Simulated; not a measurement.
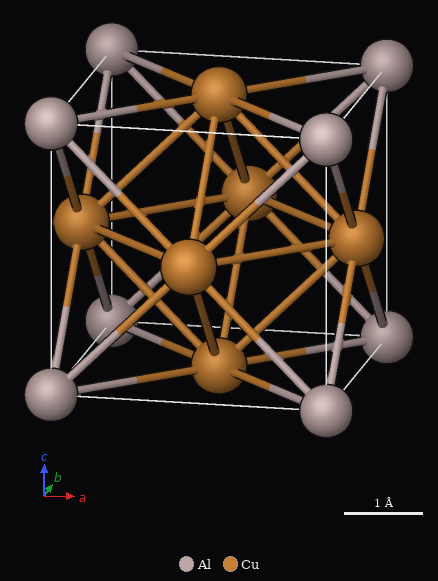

Normal modes of crystalline AlCu₃, space group Pm-3m (No. 221), at the zone centre. A ball-and-stick model of the cell of the calculation, seen slightly off an axis.

The calculation used an electronic-structure code, DFT PBEsol, scalar-relativistic, plane waves, PAW.

The input:
```yaml
crystal:
  lattice:
    - [3.6324202687, 0.0, 0.0]
    - [0.0, 3.6324202687, 0.0]
    - [0.0, 0.0, 3.6324202687]
  atoms:
    - { symbol: Al, position: [0.0, 0.0, 0.0] }
    - { symbol: Cu, position: [0.5, 0.5, 0.0] }
    - { symbol: Cu, position: [0.5, 0.0, 0.5] }
    - { symbol: Cu, position: [0.0, 0.5, 0.5] }
basis:
  ecutwfc: 420
kpoints:
  mp_grid: { grid: [12, 12, 12] }
hamiltonian:
  xc: pbesol
scf:
  occupations: { method: fermi_dirac, width: 0.15 }
output:
  eigenvalues: true
phonons:
  method: dfpt
  eigenvectors: true
```

Command:
```bash
dft run input.yaml --threads 1 --pin off --max-ram 3072MiB --backend cpu --events-out ev --progress --plain --runs-dir out
```

The frequencies depend somewhat on the k-mesh and the smearing.

List the optical modes.

The calculation's cell holds 4 atoms, so there are 9 optical modes, in 3 levels. The optical modes span T₂u + 2T₁u. No level is unstable.

| level | symmetry | frequency (cm⁻¹) | activity |
| --- | --- | --- | --- |
| 1 | T₂u | 165 | silent |
| 2 | T₁u | 199 | infrared-active |
| 3 | T₁u | 303 | infrared-active |

In this calculation the crystal has no gap, so free carriers would screen its infrared response.

The displacement patterns (one member of each degenerate set):

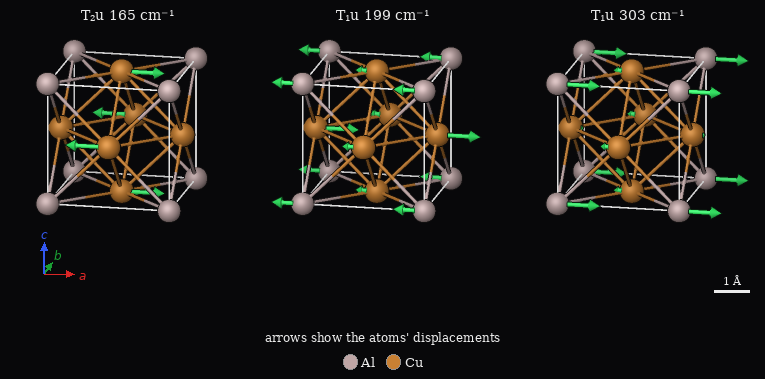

Cost: a run of the PBEsol phonon calculation behind this took 5.6 min on one thread of Arm Neoverse V1, with a peak memory of 2 GiB. The host was shared, and the program was a development build.
